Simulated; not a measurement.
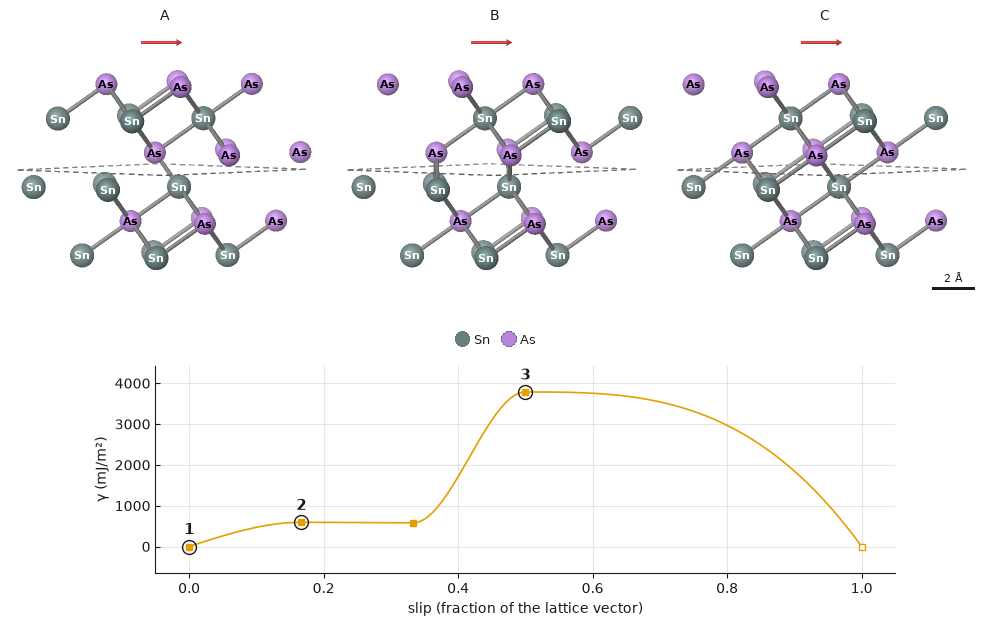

Crystalline SnAs (Fm-3m): the crystal above a cut along the (1 1 1) plane of the conventional cell (between a plane of Sn below and one of As above, 1.65 Å apart) is slid rigidly by fractions of an in-plane lattice vector 7.00 Å long (a generalised stacking fault). One cut stands in each cell, which starts 9.9 Å high; nothing is relaxed, and the dashed outline marks the cut, the arrow on top the direction of slip. The frames are shuffled; the numbered points of the plot belong to them. Hollow markers are points alike by symmetry, not computed again. Style: ball-and-stick. Shown: the layers on both sides of the cut, from the side, nearly along the cut plane.

All numbers below come from DFT PBEsol, scalar-relativistic, plane waves, PAW. Set-up: plane-wave cutoff 420 eV; k-point mesh 17 × 17 × 6; occupations gaussian; smearing width 0.15 eV; no spin polarisation. Energies (free energies at the smearing named) are counted from the relaxed crystal.

> Match the frames to the points.

Point 1 is frame C (the slip 0.00, 0 mJ/m²); 2 is frame B (the slip 0.167, 593 mJ/m²); 3 is frame A (the slip 0.50, 3785 mJ/m²). The curve starts and ends at zero, since a full lattice vector restores the crystal. Its highest computed point is 3785 mJ/m² at slip 0.50. The points are too sparse to place its extrema closely. Relaxation across the fault would lower the values.

Timing: 4 of the runs behind this (PBEsol single point; inputs of 6 atoms) took 47 s to 2.9 min of wall time each, on 2 threads of Arm Neoverse V2. Launch command: `dft run input.yaml --threads 2 --pin off --max-ram 5120MiB --backend cpu --events-out ev --progress --plain --runs-dir out`. The hosts were shared, and the program was a development build.
